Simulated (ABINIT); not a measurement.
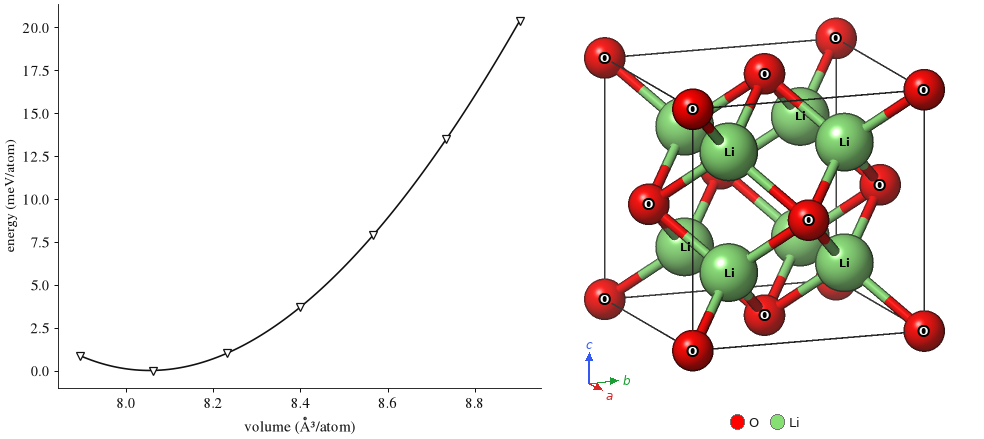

Plotted: energy against volume for Li₂O, space group Fm-3m (No. 225). The conventional cell is drawn beside the plot.

Cell as given: a = 3.291 Å, b = 3.291 Å, c = 3.291 Å, α = 60.00°, β = 60.00°, γ = 60.00°; 3 atoms.

Method: plane-wave DFT, no spin polarisation; energies at scaled volumes of the given cell, shape and fractions fixed, counted from the fit's minimum, third-order Birch-Murnaghan fit (ABINIT 10.8.3). Level: r2SCAN.

- k mesh: 8×8×8
- occupations: Fermi–Dirac
- smearing width: 0.05 eV
- potentials: SG15 NC PBE v1.2
- wave cutoff: 1361 eV

Give the values behind the plot as a table.

```csv
volume (Å³/atom),energy (meV/atom)
7.8949,0.86
8.0628,0.00
8.2308,1.00
8.3988,3.68
8.5668,7.88
8.7347,13.50
8.9027,20.37
```

Caveats: meta gga on norm conserving file of another functional; pressures at fixed basis lie under the slope of the energies.

Run time: a run of the r2SCAN equation of state behind this (3 atoms in its input) took 2.8 min on 4 MPI ranks of Arm Neoverse V2. Launch command: `mpirun --bind-to none -np 4 abinit run.abi > log 2>&1`. The host was shared, so the time is rough.
